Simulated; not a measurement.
**MnAlGe: density, localisation and related maps**

Input file:

```
crystal:
  lattice:
    - [3.914, 0.0, 0.0]
    - [0.0, 3.914, 0.0]
    - [0.0, 0.0, 5.933]
  atoms:
    - { symbol: Ge, position: [0.004486, 0.504072, 0.730094] }
    - { symbol: Ge, position: [0.501685, 0.001934, 0.278263] }
    - { symbol: Mn, position: [0.49501, 0.506809, 0.001076], spin: 4.0 }
    - { symbol: Mn, position: [-0.003469, -0.016204, 0.004818], spin: 4.0 }
    - { symbol: Al, position: [-0.007129, 0.491657, 0.277729] }
    - { symbol: Al, position: [0.512254, -0.000651, 0.723115] }
hamiltonian:
  xc: pbesol
  pseudopotentials: { kind: paw }
magnetization:
  spin_polarized: true
kpoints:
  mp_grid: { grid: [7, 7, 5] }
scf:
  occupations: { method: fermi_dirac, width: 0.05 }
output:
  forces: true
  stress: true
  eigenvalues: true
  write_density: true
  write_potential: true
  elf: true
  volumetric_format: npy
```

Launched as:

```sh
dft run input.yaml --threads 2 --pin off --max-ram 5632MiB --backend cpu --events-out ev --progress --plain --runs-dir out
```

Below, planes, directions and counts refer to the conventional cell (a = 3.91 Å, b = 3.91 Å, c = 5.93 Å, α = 90.00°, β = 90.00°, γ = 90.00°).

Space group P1; changed on purpose from its base cell (atoms moved at random by about 0.05 A); not relaxed (largest force 0.8 eV/Å); computed pressure about −5 GPa in this cell; spin-polarised.

Level of theory: Kohn-Sham DFT of a periodic cell, PBEsol, built-in PAW.

The density is the valence pseudo-density of a PAW calculation; it isn't the true density close to the nuclei.

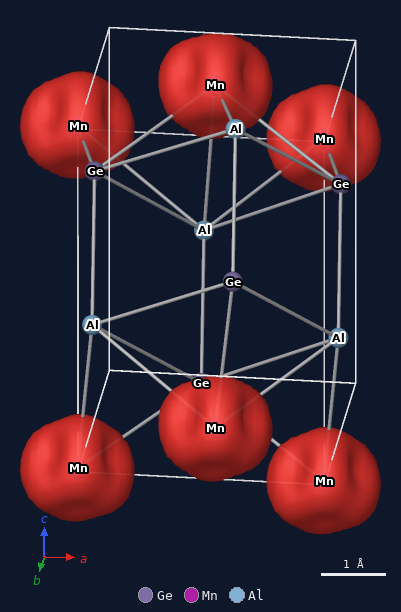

Figure 1. Isosurface of the spin density at +0.15 e/Å³ (red), seen at an oblique angle. Sticks mark near contacts.

Which atoms carry the moments, and with what signs?

Answer. The spin density sits on Mn: +1.7 μB (×2) in one cell of 6 atoms: parallel moments (a ferromagnetic arrangement) in this solution. The cell of the calculation (6 atoms) carries 3.4 μB of net spin moment.

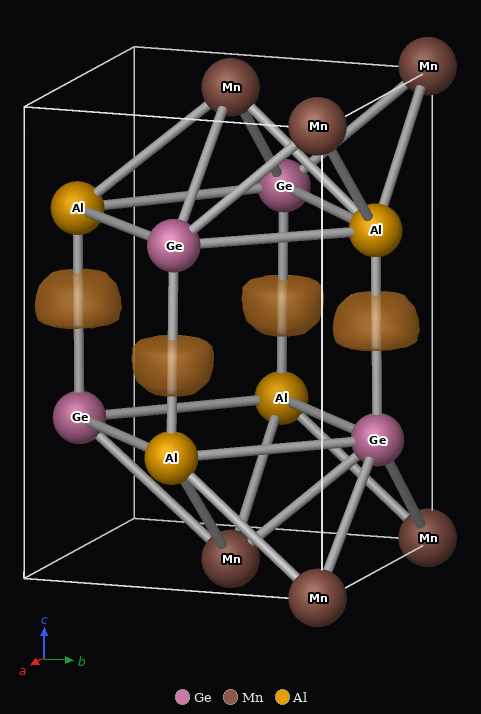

Figure 2. Isosurface of the electron localisation function at 0.8 (orange), seen slightly off an axis. Core shells and regions of very low density are left out. Sticks mark near contacts.

Identify the bonds, lone pairs and shells in this picture.

Answer. The surface consists of two regions between bonded Al–Ge atoms, counted in one cell of 6 atoms. Any copies at cell faces, edges or corners count once. Profiles from the grid: Mn–Ge (2.49 Å): the ELF is about 0.35 at the midpoint. Mn–Al (2.52 Å): the ELF is about 0.40 at the midpoint.

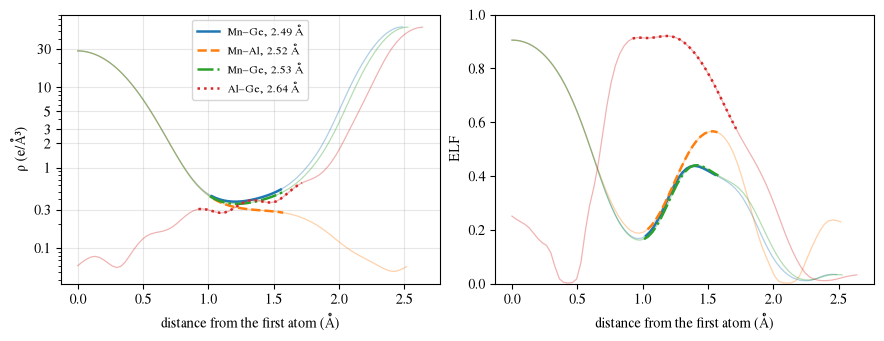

Figure 3. Valence charge density (pseudo) and ELF along straight lines between neighbouring atoms. Thin, pale parts lie inside the atomic spheres.

Compare the contacts.

Answer. Mn–Ge (2.49 Å): ρ is about 0.38 e/Å³ halfway; the ELF is about 0.35 at the midpoint.
Mn–Al (2.52 Å): ρ at the midpoint is about 0.31 e/Å³; the ELF is about 0.40 at the midpoint.
Mn–Ge (2.53 Å): the density is about 0.36 e/Å³ at the midpoint; the ELF is about 0.35 at the midpoint.
Al–Ge (2.64 Å): the density is about 0.39 e/Å³ at the midpoint, with its minimum of 0.27 e/Å³ about 1.1 Å from Al; the ELF peaks at about 0.90 between the atoms.

Does the calculation make it a metal, or give it a gap?

Answer. It has no gap at the Fermi level at this level of theory.
